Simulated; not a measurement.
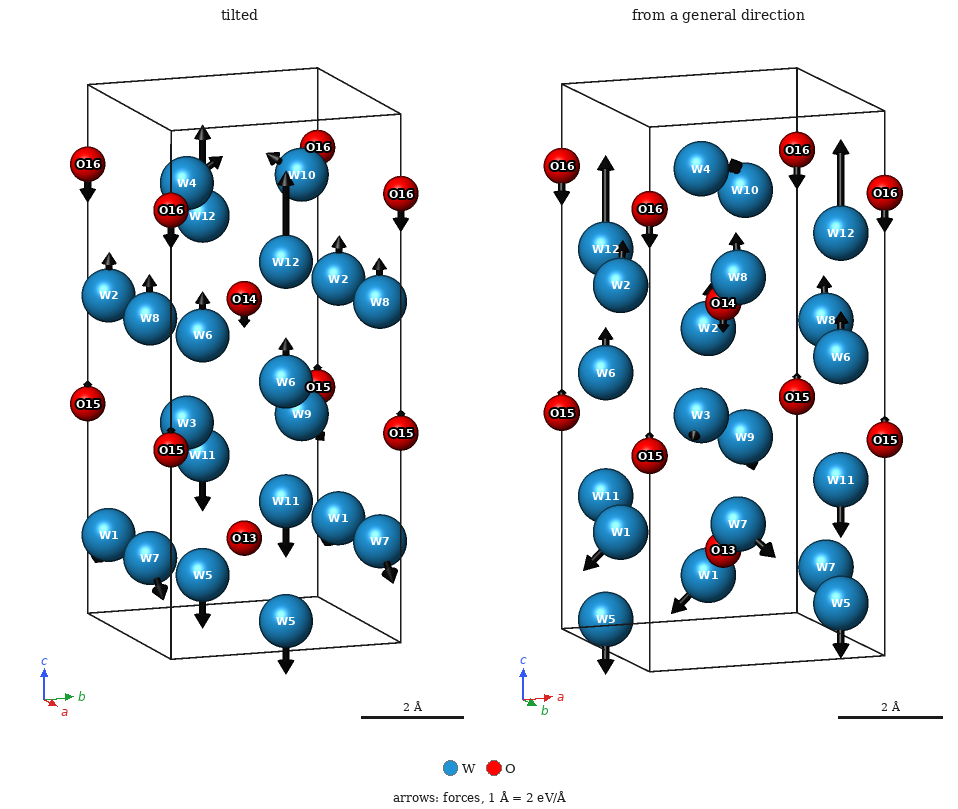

This spheres-only model is shown slightly off an axis and from a general direction. The wireframe shows the simulation cell. The arrows are the computed forces on the atoms.

System: W₃O. Method used: unnamed code, DFT PBEsol, scalar-relativistic, plane waves, PAW. It ran with an energy cutoff of 420 eV, k-grid 8×8×4, Gaussian smearing of 0.15 eV, no spin polarisation.

**Do the forces show a relaxed structure?**

No. The atoms still feel forces of up to about 2.7 eV/Å, far above a usual threshold of 0.01 to 0.03 eV/Å.

**Name the atom under the greatest force.**

W12, about 2.7 eV/Å.

The structure comes from a structure listed in the Materials Project. The crystal was then opened or pressed together across a cut. The program was used for an electronic-structure calculation on it.

Timing: the PBEsol single point behind this (16 atoms in its input) took 70 s of wall time on 2 threads of AMD EPYC 7R43 (Zen 3), with a peak memory of 1.6 GiB. The host was shared, and the program was a development build.
